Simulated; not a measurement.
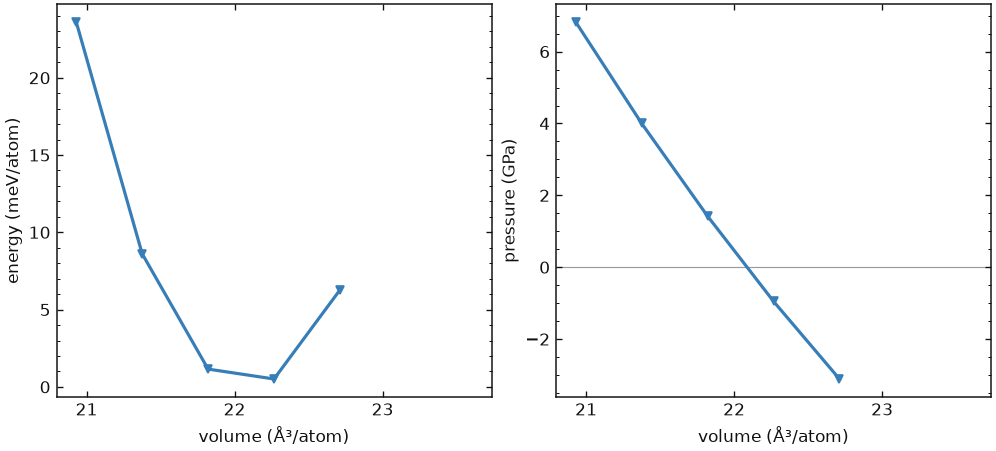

The picture above shows the energy and pressure against volume for C, space group P6/mmm (No. 191).

Cell as given: a = 2.456 Å, b = 2.456 Å, c = 8.524 Å, α = 90.00°, β = 90.00°, γ = 120.00°; 2 atoms.

Computed with an electronic-structure code: plane-wave DFT, no spin polarisation; energies at scaled volumes of the given cell, shape and fractions fixed, counted from the fit's minimum, third-order Birch-Murnaghan fit. Level: PBE0.

k mesh 8×8×2; occupations Fermi–Dirac; smearing width 0.05 eV; potentials built-in PAW; wave cutoff 420 eV; density cutoff 1680 eV.

The points at volume 23.16 Å³/atom and 23.60 Å³/atom are left out of the plot. What values does the calculation give there?

| volume (Å³/atom) | energy (meV/atom) | pressure (GPa) |
| --- | --- | --- |
| 23.16 | 17.69 | −5.08 |
| 23.60 | 34.37 | −6.87 |

Keep in mind: the atomic fractions, and in a volume scan the shape, are frozen while scaling, which makes layered, chain and framework solids too stiff.

Cost: the PBE0 equation of state behind this (2 atoms in its input) took 2.5 min of wall time on 2 threads of AMD EPYC 7R13 (Zen 3). The host was shared with other jobs. The program was a development build.
